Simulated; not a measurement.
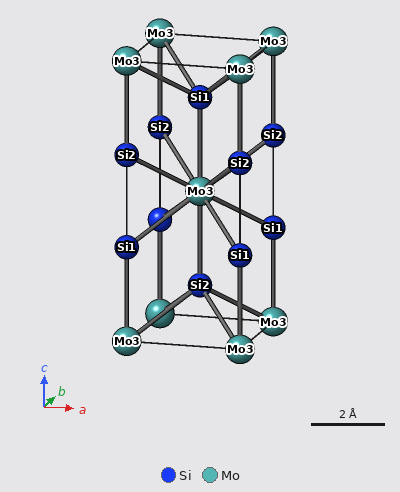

Fig. 1: The input geometry (ball-and-stick view of the cell 2 times as large as that of the calculation, set on its symmetry axes, seen slightly off an axis; atoms are numbered from 1 in the order of the input).

**Geometry relaxation of MoSi₂**

- system: MoSi₂ (3 atoms in the cell)
- method: DFT, PBE, plane waves, PAW, no spin polarisation

The structure derives from an entry of the Crystallography Open Database. Some settings of this run were made unusual or wrong on purpose. Figures and captions count atoms from 1; the log counts them from 0 in places.

Output:
```
The last accepted step is kept in [file] (removed where the run ends without a failure and the disk answers)
Engine: dft, aarch64-unknown-linux-gnu
Pseudopotentials: kind: paw
Pseudopotential: Si, paw, valence charge 4, recommended cutoff 420 eV (normal), Si.paw
Pseudopotential: Mo, paw, valence charge 14, recommended cutoff 420 eV (normal), Mo.paw
Functional definition: PBE
  parameter kappa = 0.804
  parameter beta = 0.06672455060314922
  exchange = pbe_x(kappa = kappa, mu = beta*pi^2/3)
  correlation = pbe_c(beta = beta)
Crystal: 3 atoms, lattice volume = 41.957 Å³
Basis set: ecut = 420 eV, 849 PW (Γ), exchange–correlation on 64×64×64 points (8 copies of the dense FFT grid, shifted against one another)
Bands: 15, of which v1, the nominal top of the filled ones, is band 11 counted from 1 (10 counted from 0)
Symmetry: 16 space group operations
Space group: I4/mmm (ITA 139), of the structure as read, at distance tolerance 3.5e-5 Å
k-points: 480 of 5832
Non-local potential: Si, projectors of the file, l = 0: 2, l = 1: 2, l = 2: 2
Non-local potential: Mo, projectors of the file, l = 0: 3, l = 1: 2, l = 2: 2, l = 3: 1
PAW form: soft (Blöchl's): semilocal exchange-correlation on the pseudo side does not see the compensation charge
PAW one-centre angular grid: Si, 110 points (default); XC on 64 Gauss nodes
PAW one-centre angular grid: Mo, 590 points (default); XC on 64 Gauss nodes
Initial density: superposition of atomic densities (neutral atoms: chi_scale 0, normalization atom), corrected by the library's trained network
Initial wavefunctions: pseudopotential atomic-orbital guess
Functional: x = pbe(κ = 0.804, μ = 0.2195149727645171), c = pbe(β = 0.06672455060314922)
SCF iter   1: F=—  HF=-6229.090893 eV  |F-HF|=—  |Δ(HF+E_count)|=         —  Δρ=2.89e-3  dr2=2.18e-3  ethr=1.77e-3  ⟨swp⟩=4.6  Hψ=35681  notcnv=0  defer=888
preconditioner: auto → none  [insulator: Δε(μ)=0.012 eV  Ē_g=7.445 eV  n_scr=10 (ndim 8)  ℏωp=21.4 eV  f_vac=0.000  ε∞_Penn≈9.3]
SCF iter   2: F=—  HF=-6229.091227 eV  |F-HF|=—  |Δ(HF+E_count)|=   3.35e-4  Δρ=1.53e-3  dr2=7.98e-4  ethr=9.90e-6  ⟨swp⟩=2.4  Hψ=15950  notcnv=0  defer=956
SCF iter   3: F=—  HF=-6229.091404 eV  |F-HF|=—  |Δ(HF+E_count)|=   1.77e-4  Δρ=1.12e-3  dr2=7.61e-4  ethr=3.63e-6  ⟨swp⟩=2.2  Hψ=11891  notcnv=0  defer=956
SCF iter   4: F=—  HF=-6229.091331 eV  |F-HF|=—  |Δ(HF+E_count)|=   7.36e-5  Δρ=3.67e-4  dr2=1.89e-5  ethr=3.46e-6  ⟨swp⟩=2.1  Hψ=9901  notcnv=0  defer=784
SCF iter   5: F=—  HF=-6229.091352 eV  |F-HF|=—  |Δ(HF+E_count)|=   2.13e-5  Δρ=6.48e-5  dr2=4.73e-7  ethr=8.58e-8  ⟨swp⟩=2.5  Hψ=10580  notcnv=0
SCF iter   6: F=-6229.091353 eV  HF=-6229.091353 eV  |F-HF|=2.58e-9  |Δ(HF+E_count)|=   6.49e-7  Δρ=5.59e-6  dr2=3.79e-9  ethr=4.55e-10  ⟨swp⟩=6.0  Hψ=37266  notcnv=0
SCF 1 converged in 6 iterations: F = -6229.091353 eV  dr2 = 3.79e-9
  greatest PAW one-centre occupation: 0.998 electrons in one spin orbital (limit 2), on the Mo atom at site 2 (counted from 0), in its partial waves of l = 0
relax step   1: F+E_penalty+E_count = -6229.09135285 eV  Δ(F+E_penalty+E_count) = +0.000e0 eV  max|allowed force component| = 1.518e-1 eV/Å  Δτ_max = 0.0000 Å  P = -5.687 GPa  Ω = 41.957 Å³  fix = [volume]  reactions: volume -5.687 GPa  (6 SCF iters, dr2 threshold 1.00e-7 eV, accepted)
Initial density: handed on by an earlier stage of this run
Initial wavefunctions: those handed on with the density
iter 1 solved again at ethr=3.36e-7 eV; its pass at ethr=3.10e-3 eV (dr2=7.38e-5 eV) is discarded
SCF iter   1: F=—  HF=-6229.092816 eV  |F-HF|=—  |Δ(HF+E_count)|=         —  Δρ=6.84e-4  dr2=1.14e-4  ethr=3.36e-7  ⟨swp⟩=2.0  Hψ=39468  notcnv=0  defer=941
preconditioner: auto → none  [insulator: Δε(μ)=0.001 eV  Ē_g=7.451 eV  n_scr=10 (ndim 8)  ℏωp=21.4 eV  f_vac=0.000  ε∞_Penn≈9.3]
SCF iter   2: F=—  HF=-6229.092785 eV  |F-HF|=—  |Δ(HF+E_count)|=   3.06e-5  Δρ=2.78e-4  dr2=2.51e-5  ethr=3.36e-7  ⟨swp⟩=2.7  Hψ=12197  notcnv=0  defer=941
SCF iter   3: F=—  HF=-6229.092789 eV  |F-HF|=—  |Δ(HF+E_count)|=   3.77e-6  Δρ=2.47e-4  dr2=4.98e-5  ethr=1.14e-7  ⟨swp⟩=2.3  Hψ=11670  notcnv=0  defer=942
SCF iter   4: F=-6229.092780 eV  HF=-6229.092780 eV  |F-HF|=1.80e-8  |Δ(HF+E_count)|=   9.25e-6  Δρ=4.10e-5  dr2=2.79e-7  ethr=1.36e-9  ⟨swp⟩=6.8  Hψ=42304  notcnv=0
SCF 2 converged in 4 iterations: F = -6229.092780 eV  dr2 = 2.79e-7
relax step   2: F+E_penalty+E_count = -6229.09277995 eV  Δ(F+E_penalty+E_count) = -1.427e-3 eV  max|allowed force component| = 1.022e-2 eV/Å  Δτ_max = 0.0074 Å  P = -5.481 GPa  Ω = 41.957 Å³  energy of the carried Pulay correction = +6.578e-18 eV  fix = [volume]  reactions: volume -5.481 GPa  (4 SCF iters, dr2 threshold 3.00e-7 eV, accepted)
iter 1 solved again at ethr=2.54e-7 eV; its pass at ethr=3.10e-3 eV (dr2=5.59e-5 eV) is discarded
SCF iter   1: F=—  HF=-6229.092924 eV  |F-HF|=—  |Δ(HF+E_count)|=         —  Δρ=3.12e-4  dr2=7.68e-5  ethr=2.54e-7  ⟨swp⟩=2.0  Hψ=39360  notcnv=0  defer=919
preconditioner: auto → none  [insulator: Δε(μ)=0.004 eV  Ē_g=7.449 eV  n_scr=10 (ndim 8)  ℏωp=21.4 eV  f_vac=0.000  ε∞_Penn≈9.3]
SCF iter   2: F=—  HF=-6229.092913 eV  |F-HF|=—  |Δ(HF+E_count)|=   1.09e-5  Δρ=2.54e-4  dr2=5.76e-5  ethr=2.54e-7  ⟨swp⟩=2.0  Hψ=11314  notcnv=0  defer=936
SCF iter   3: F=—  HF=-6229.092904 eV  |F-HF|=—  |Δ(HF+E_count)|=   9.48e-6  Δρ=1.06e-4  dr2=7.65e-6  ethr=2.54e-7  ⟨swp⟩=2.1  Hψ=9648  notcnv=0  defer=922
SCF iter   4: F=—  HF=-6229.092902 eV  |F-HF|=—  |Δ(HF+E_count)|=   1.45e-6  Δρ=3.58e-5  dr2=4.79e-7  ethr=3.48e-8  ⟨swp⟩=2.3  Hψ=9379  notcnv=0  defer=925
SCF iter   5: F=-6229.092902 eV  HF=-6229.092902 eV  |F-HF|=4.42e-9  |Δ(HF+E_count)|=   7.49e-8  Δρ=7.56e-6  dr2=1.50e-8  ethr=1.36e-9  ⟨swp⟩=6.6  Hψ=33363  notcnv=0
SCF 3 converged in 5 iterations: F = -6229.092902 eV  dr2 = 1.50e-8
relax step   3: F+E_penalty+E_count = -6229.09290212 eV  Δ(F+E_penalty+E_count) = -1.222e-4 eV  max|allowed force component| = 7.294e-3 eV/Å  Δτ_max = 0.0013 Å  P = -5.496 GPa  Ω = 41.957 Å³  fix = [volume]  reactions: volume -5.496 GPa  (5 SCF iters, dr2 threshold 3.00e-7 eV, accepted)
Initial wavefunctions: pseudopotential atomic-orbital guess (no wavefunctions were taken with the density)
iter 1 solved again at ethr=2.27e-8 eV; its pass at ethr=3.10e-3 eV (dr2=5.00e-6 eV) is discarded
SCF iter   1: F=—  HF=-6229.092902 eV  |F-HF|=—  |Δ(HF+E_count)|=         —  Δρ=8.37e-6  dr2=1.45e-8  ethr=2.27e-8  ⟨swp⟩=3.1  Hψ=57369  notcnv=0  defer=953
preconditioner: auto → none  [insulator: Δε(μ)=0.002 eV  Ē_g=7.450 eV  n_scr=10 (ndim 8)  ℏωp=21.4 eV  f_vac=0.000  ε∞_Penn≈9.3]
SCF iter   2: F=—  HF=-6229.092904 eV  |F-HF|=—  |Δ(HF+E_count)|=   1.87e-6  Δρ=5.05e-6  dr2=1.19e-8  ethr=6.58e-11  ⟨swp⟩=2.0  Hψ=11013  notcnv=0  defer=124
SCF iter   3: F=—  HF=-6229.092904 eV  |F-HF|=—  |Δ(HF+E_count)|=  7.08e-10  Δρ=3.48e-6  dr2=4.48e-9  ethr=5.42e-11  ⟨swp⟩=2.4  Hψ=10597  notcnv=0  defer=124
SCF iter   4: F=—  HF=-6229.092904 eV  |F-HF|=—  |Δ(HF+E_count)|=  9.64e-11  Δρ=1.41e-6  dr2=6.52e-10  ethr=2.04e-11  ⟨swp⟩=1.2  Hψ=7516  notcnv=0  defer=124
SCF iter   5: F=-6229.092904 eV  HF=-6229.092904 eV  |F-HF|=8.19e-12  |Δ(HF+E_count)|=  2.91e-11  Δρ=3.27e-7  dr2=2.83e-11  ethr=1.00e-12  ⟨swp⟩=5.0  Hψ=37008  notcnv=0
WARN: a fill by count may have filled part of one level: at k-index 475 the highest filled band, 15.120765 eV, and the lowest empty band, 15.120765 eV, stand 1.776e-15 eV apart, within the solve's uncertainty, 1.095e-5 eV. If they are one level, whatever splits it, however little, can move the result. A smearing (`scf.occupations.method` with a `width`) well over the split that the run's distortions make, where the deck can take one, can fill the level evenly. On an open shell (a free atom, a radical) an even fill, a smearing's or one that the run's symmetry operations hold, can lie tenths of an eV above a state that splits the level, and an energy difference taken against it is then off by as much. To look for that state on an open shell, re-run with `crystal.symmetry.detect: false`, without `crystal.symmetry.time_reversal: true` (on a non-collinear deck from a starting moment too), where the deck allows it, and compare the energies; that run can end on one of several states, or fail to converge. If the gap is true, a tighter SCF threshold (`scf.convergence.dr2_threshold`, or `saddle.dr2_threshold`, `phonons.dr2_threshold` by `fd` or `hamiltonian.hubbard.lr.dr2_threshold` where that key governs the SCF) lowers that uncertainty; where it stays it is the eigensolver's: a larger `scf.n_extra_bands` or, on support functions, `scf.eigensolver.kind: davidson` lowers it. See `scf.occupations.method`, Limitations, in the input reference
SCF 4 converged in 5 iterations: F = -6229.092904 eV  dr2 = 2.83e-11
relax step   4: F+E_penalty+E_count = -6229.09290377 eV  Δ(F+E_penalty+E_count) = -1.655e-6 eV  max|allowed force component| = 7.291e-3 eV/Å  Δτ_max = 0.0000 Å  P = -5.496 GPa  Ω = 41.957 Å³  fix = [volume]  reactions: volume -5.496 GPa  stress off target by 8.98e-2 GPa on what of the cell is left free  SCF on the basis re-selected at this cell (its energy is not comparable with the rows above)  (5 SCF iters)
```

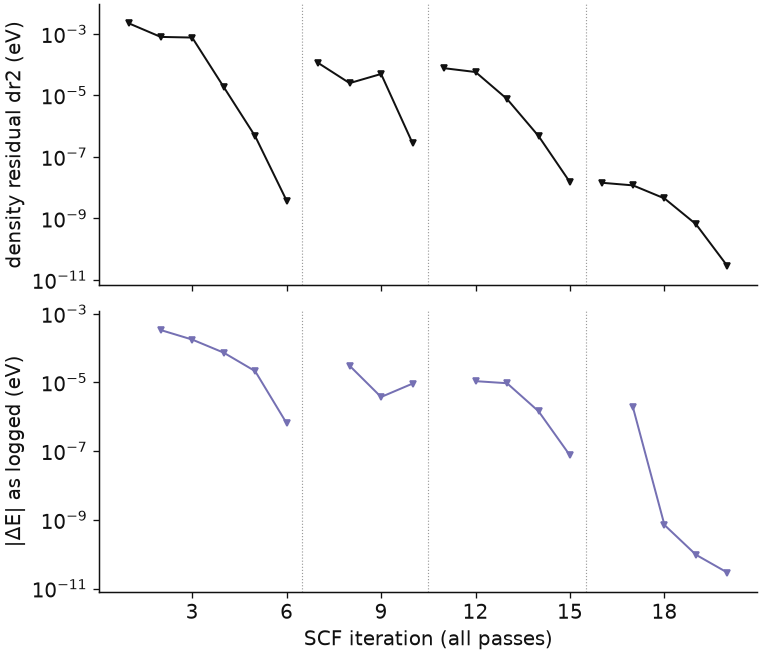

Fig. 2: Convergence of the self-consistent field: density residual dr2 and size of the energy change against the SCF iteration. The dotted lines part the SCF passes of the relaxation: geometry steps, rejected trials and re-solves on a re-selected basis. The passes take 6, 4, 5 and 5 iterations.

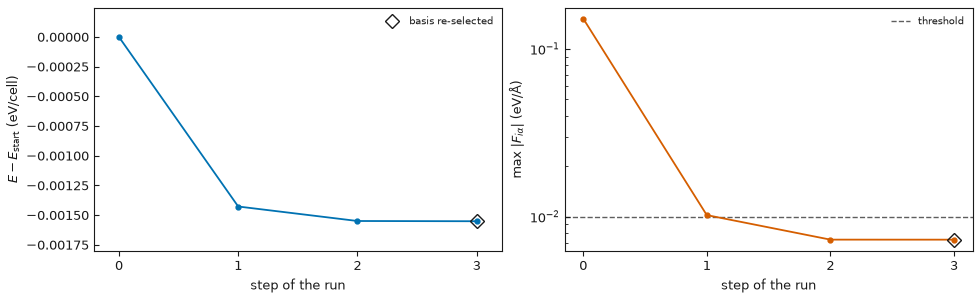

Fig. 3: Progress of the relaxation, step by step (the first geometry is step 0 here and step 1 in the log). The largest moves relative to the cell, 0.009 Å, are those of Si1 and Si2. Mo stays in place. Among the contacts that change: Si1–Mo3 2.664 → 2.669 Å. The space group stays I4/mmm (No. 139). After 2 geometry steps the energy has fallen by 1.5 meV per cell of the calculation. The largest force component goes from 0.15 to 0.0073 eV/Å. The pressure goes from −5.69 to −5.50 GPa. A last SCF at the same geometry on a re-selected plane-wave basis shifts the energy by next to nothing (0.0 meV per cell of the calculation). (Atoms are counted from 1 in the order of the input.)

```
basis re-selected at this cell: Δ(F+E_penalty+E_count) = -1.655e-6 eV, ΔP = +0.000 GPa vs the last step (what re-selecting the basis moved, of the pressure what is left beyond the Pulay correction that the steps carried, after the strain that the cell walked since its last selection, with what the two solves' SCF thresholds leave and, on support functions, any second-order correction that the steps lacked; it is no measure of the basis error at this ecutwfc). This SCF's stress stands 8.98e-2 GPa from its target on what of the cell is left free (relax.cell.stress_tol is 1.00e-1 GPa) and its largest allowed force component is 7.29e-3 eV/Å (relax.f_tol is 1.00e-2 eV/Å): within both
SCF converged after 5 iterations
Free energy (F): -6229.092904 eV
Harris-Foulkes:  -6229.092904 eV  (|F-HF|=8.19e-12)
Internal energy: -6229.092904 eV  (E = F + TS)
E sigma→0 (E₀):  -6229.092904 eV
Fermi energy:    15.623823 eV
--- Per-component energies (eV) ---
  E_band       = -61.689132
  E_kinetic    = 527.634542
  E_local      = -1179.667307  (includes V_loc(G=0)·N_el)
  E_nonlocal   = 192.164931
  E_hartree    = 436.888271
  E_xc         = -297.071014
  E_vxc        = -326.956445  (∫ρ·V_xc dr)
  E_paw        = -4226.500551  (= ΣΔE_a)
  E_vpaw       = -148.641300  (= ΣTr[D̂ρ^β])
  E_aug_tail   = 0.000071  (compensation charges beyond the density's cutoff)
  E_ewald      = -1682.541847
  E_smearing   = -0.000000  (= −TS)
  E_closure    = 0.000000  (closes the sum)
  Σ components = -6229.092904   (vs F -6229.092904, Δ=0.00e0)
--- Forces (eV/Å), atoms counted from 1 ---
  atom   1  Si     0.00000000    -0.00000000    -0.00729108
  atom   2  Si     0.00000000    -0.00000000     0.00729108
  atom   3  Mo     0.00000000     0.00000000     0.00000000
  max |Σ_I F_I| component: 8.33e-17 eV/Å
--- Stress (GPa, compression-positive) ---
       -5.450813       0.000000       0.000000
        0.000000      -5.450813      -0.000000
        0.000000       0.000000      -5.585480
  P = ⅓ Tr σ = -5.4957 GPa (-54.957 kbar)
--- Band table (eV; the first three rows and the last of 480) ---
  k-point 0: bands = ["-45.5501", "-19.6768", "-19.6164", "-19.6164", "2.1168", "9.0556", "11.7604", "12.3419", "12.7101", "12.7101", "15.5321", "18.1174", "18.5150", "18.5150", "18.5779"]
  k-point 1: bands = ["-45.5493", "-19.6755", "-19.6228", "-19.6219", "2.2090", "9.1369", "11.4271", "12.3625", "12.4804", "13.0833", "15.1747", "17.7998", "18.3847", "18.5603", "18.7042"]
  k-point 2: bands = ["-45.5467", "-19.6719", "-19.6409", "-19.6377", "2.4814", "9.3637", "10.9274", "11.9187", "12.4283", "13.6383", "14.3228", "17.3327", "18.3197", "18.6670", "18.8585"]
  k-point 479: bands = ["-45.5497", "-19.6961", "-19.6177", "-19.6177", "3.9701", "5.2830", "11.8981", "13.1723", "14.6612", "14.6612", "14.7212", "14.7212", "15.6554", "19.8311", "19.8339"]
--- Relaxed structure (3 steps of the walk, 3 accepted, 1 SCFs on fresh bases) ---
  F+E_penalty+E_count = -6229.09290377 eV   max|allowed force component| = 7.291e-3 eV/Å   (the final SCF, on the basis selected at the relaxed cell)
  cell:  # Å, volume = 41.9575 Å³
    - [-1.6256591900298731, 1.6256591900298731, 3.96908587073024]
    - [1.6256591900298731, -1.6256591900298731, 3.96908587073024]
    - [1.6256591900298731, 1.6256591900298731, -3.96908587073024]
  atoms:
    - { symbol: Si, position: [0.33619343488346304, 0.33619343488346304, -5.167364675787788e-35] }
    - { symbol: Si, position: [0.663806565116537, 0.663806565116537, -9.793428481437769e-35] }
    - { symbol: Mo, position: [9.090726331591599e-21, 9.090726331591691e-21, 2.253993128385089e-35] }
```

Trajectory as extended XYZ (Å, eV, eV/Å), 4 frames, from step=1 to step=4:
```
3
Lattice="-1.6243 1.6243 3.9755 1.6243 -1.6243 3.9755 1.6243 1.6243 -3.9755" Properties=species:S:1:pos:R:3:forces:R:3 step=1 energy=-6229.09135 pressure_GPa=-5.69
Si    0.0000    0.0000    2.6644    0.0000   0.0000   0.1518
Si    0.0000    0.0000    5.2866    0.0000   0.0000  -0.1518
Mo    0.0000    0.0000    0.0000    0.0000   0.0000   0.0000
3
Lattice="-1.6270 1.6270 3.9627 1.6270 -1.6270 3.9627 1.6270 1.6270 -3.9627" Properties=species:S:1:pos:R:3:forces:R:3 step=2 energy=-6229.09278 pressure_GPa=-5.48
Si    0.0000    0.0000    2.6632    0.0000   0.0000   0.0102
Si    0.0000    0.0000    5.2622    0.0000   0.0000  -0.0102
Mo    0.0000    0.0000    0.0000    0.0000   0.0000   0.0000
3
Lattice="-1.6257 1.6257 3.9691 1.6257 -1.6257 3.9691 1.6257 1.6257 -3.9691" Properties=species:S:1:pos:R:3:forces:R:3 step=3 energy=-6229.09290 pressure_GPa=-5.50
Si    0.0000    0.0000    2.6688    0.0000   0.0000  -0.0073
Si    0.0000    0.0000    5.2694    0.0000   0.0000   0.0073
Mo    0.0000    0.0000    0.0000    0.0000   0.0000   0.0000
3
Lattice="-1.6257 1.6257 3.9691 1.6257 -1.6257 3.9691 1.6257 1.6257 -3.9691" Properties=species:S:1:pos:R:3:forces:R:3 step=4 energy=-6229.09290 pressure_GPa=-5.50
Si    0.0000    0.0000    2.6688    0.0000   0.0000  -0.0073
Si    0.0000    0.0000    5.2694    0.0000   0.0000   0.0073
Mo    0.0000    0.0000    0.0000    0.0000   0.0000   0.0000
```

This output came from the following input.

Input file:
```yaml
crystal:
  lattice:
    - [-1.6243497042, 1.6243497042, 3.9754878871]
    - [1.6243497042, -1.6243497042, 3.9754878871]
    - [1.6243497042, 1.6243497042, -3.9754878871]
  atoms:
    - { symbol: Si, position: [0.3350991396, 0.3350991396, 0.0] }
    - { symbol: Si, position: [0.6649008604, 0.6649008604, 0.0] }
    - { symbol: Mo, position: [0.0, 0.0, 0.0] }
basis:
  ecutwfc: 420
kpoints:
  mp_grid: { grid: [18, 18, 18] }
hamiltonian:
  xc: pbe
scf:
  occupations: { method: fixed }
  max_iter: 100
output:
  forces: true
  eigenvalues: true
  stress: true
relax:
  adjacent_minimum: "off"
  f_tol: 0.01
  max_steps: 30
  cell: { stress_tol: 0.1, fix: [volume] }
```

Run as:
```bash
dft run input.yaml --threads 1 --pin off --max-ram 2560MiB --backend cpu --events-out ev --progress --plain --runs-dir out
```

Outcome:

```csv
quantity,value
outcome,converged
space group (tolerance 0.01 Å),I4/mmm (139)
electrons treated,22
free energy,−6229.0929 eV
Fermi energy,15.624 eV
gap on the k-point mesh,none (metallic)
pressure,−5.50 GPa
final volume,41.96 Å³
largest force (length of the vector) at the end,0.007 eV/Å
final cell,"a = 4.587 Å, b = 4.587 Å, c = 4.587 Å, α = 138.48°, β = 138.48°, γ = 60.16°"
hardware,"1 thread of Arm Neoverse V2, 112 GiB of memory available, shared host"
wall time,72 s
peak memory,0.61 GiB
```

This input holds a deliberate fault: fixed occupations whatever the gap (`scf.occupations`). Fixed occupations are valid only where a gap stays open. The program still converged, but the numbers can't be taken as results for the intended system. Notes on the run: filled and empty bands overlap.
